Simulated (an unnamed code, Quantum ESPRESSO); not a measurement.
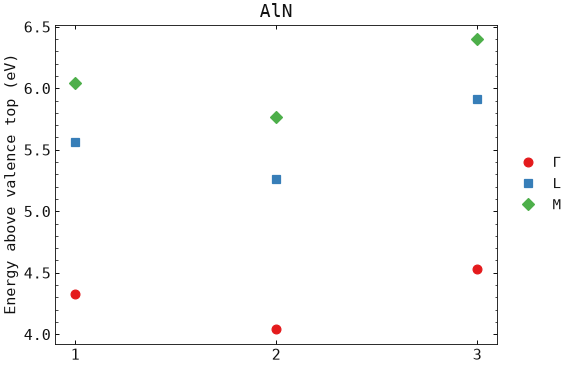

Lowest conduction level at each named k point, counted from the valence-band top at Γ, by several methods on one cell of wurtzite AlN, space group P6_3mc (No. 186), 4 atoms in the cell; a = 3.134 Å, c = 5.014 Å (hexagonal axes). All runs are without spin-orbit coupling and carry no moments.

Which column is which method? They are BLYP, PBE and r2SCAN.

1 is BLYP; 2 is PBE; 3 is r2SCAN.

| method | program | Γ (eV) | L (eV) | M (eV) |
| --- | --- | --- | --- | --- |
| PBE | unnamed code | 4.04 | 5.26 | 5.77 |
| BLYP | unnamed code | 4.33 | 5.56 | 6.04 |
| r2SCAN | Quantum ESPRESSO | 4.53 | 5.91 | 6.40 |

Do the methods agree on which of these conduction levels is lowest?

Yes: all put it at Γ.

Settings. PBE: unnamed-code PAW, 10×10×6 k mesh, 420 eV cutoff, Fermi-Dirac smearing of 0.05 eV (unnamed code). BLYP: unnamed-code PAW, 10×10×6 k mesh, 420 eV cutoff, Fermi-Dirac smearing of 0.05 eV (unnamed code). r2SCAN: SG15 PBE 1.2, 6×6×4 k mesh, 1197 eV cutoff, Fermi-Dirac smearing of 0.05 eV (Quantum ESPRESSO 7.5).

These are three of the 7 methods that were run on this cell. Runs that lie over 0.07 eV from the median of the programs for their method weren't drawn. The runs come from different programs and meshes, which adds differences of its own. LDA, GGA and most meta-GGA functionals understate gaps. BLYP: the PAW data sets were made with another functional. r2SCAN: the potentials were made for another functional.

Wall time of the runs with 4 atoms in the input: BLYP single point in the unnamed code, 1.3 s on 2 threads of Arm Neoverse V2; PBE single point in the unnamed code, 4 s on one thread of Intel Xeon at 2.3 GHz. This isn't a like-for-like benchmark. The hosts were shared with other jobs. The unnamed code was a development build.
